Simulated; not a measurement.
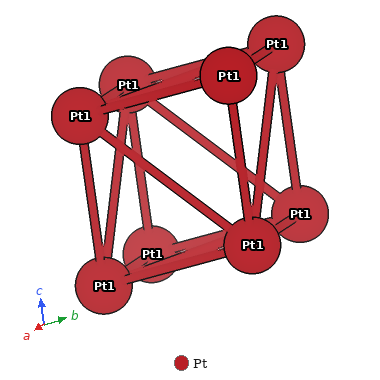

The system is Pt (Fm-3m, No. 225; 1 atom in the cell); the picture shows the reference structure. The energy is mapped over two homogeneous strains (x, y and z along the cube axes). First axis: equal engineering shear yz, xz and xy. Second axis: equal normal strain along x, y and z. Nothing is relaxed (symmetry fixes all fractional coordinates). The scan uses a 7 × 7 grid. Points are written as (first, second). Energies are in meV/atom, from the lowest grid point. Method: DFT PBE, scalar-relativistic, plane waves, PAW. Settings: cutoff 420 eV, k-mesh 20×20×20, gaussian smearing 0.15 eV, no spin polarisation.

Its coordinates:

```xyz
1
Lattice="0.0000 1.9850 1.9850 1.9850 0.0000 1.9850 1.9850 1.9850 0.0000" Properties=species:S:1:pos:R:3 pbc="T T T"
Pt    0.0000    0.0000    0.0000
```

The input of one point:

```yaml
crystal:
  lattice:
    - [0.0, 1.9849647115, 1.9849647115]
    - [1.9849647115, 0.0, 1.9849647115]
    - [1.9849647115, 1.9849647115, 0.0]
  atoms:
    - { symbol: Pt, position: [0.0, 0.0, 0.0] }
basis:
  ecutwfc: 420
kpoints:
  mp_grid: { grid: [20, 20, 20] }
hamiltonian:
  xc: pbe
  pseudopotentials: { kind: paw, paw: { folder: soft_1 } }
scf:
  occupations: { method: gaussian, width: 0.15 }
output:
  forces: true
  stress: true
  eigenvalues: true
```

Range: equal engineering shear yz, xz and xy from −15 to 15 %; equal normal strain along x, y and z from −3 to 3 %.

Predict the map.

Answer. The lowest grid point is at (0 %, 0 %). It is the only kind of minimum in the scanned range. The highest grid point, (15 %, −3 %), lies 643 meV/atom above the lowest. Round the minimum the two coordinates are nearly uncoupled.

```tsv
second ↓, first →	−15	−10	−5	0	5	10	15
3	216	136	96	85	95	131	214
2	214	110	55	39	54	105	217
1	233	102	31	10	30	99	242
0	278	116	26	0	25	114	293
−1	352	155	44	12	44	155	375
−2	458	222	89	48	88	224	490
−3	600	322	162	113	162	326	643
```

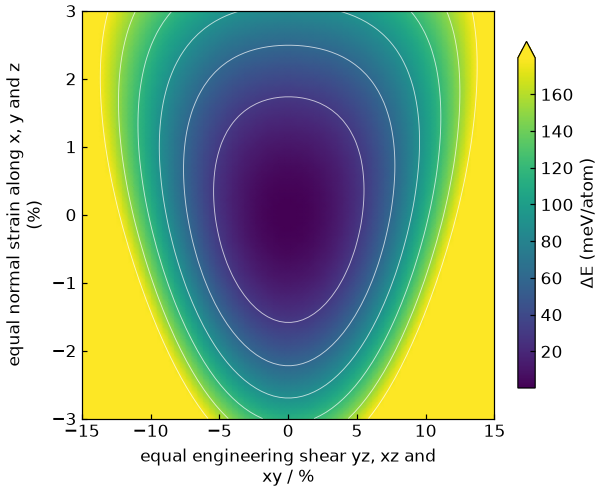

The picture shows a smooth colour map with a few white contour lines, one colour for all values above the top of the scale. Between grid points the surface is interpolated.

Time for the 49 points that were run: 13 min on 1 thread of Arm Neoverse N1, with other jobs on the host.
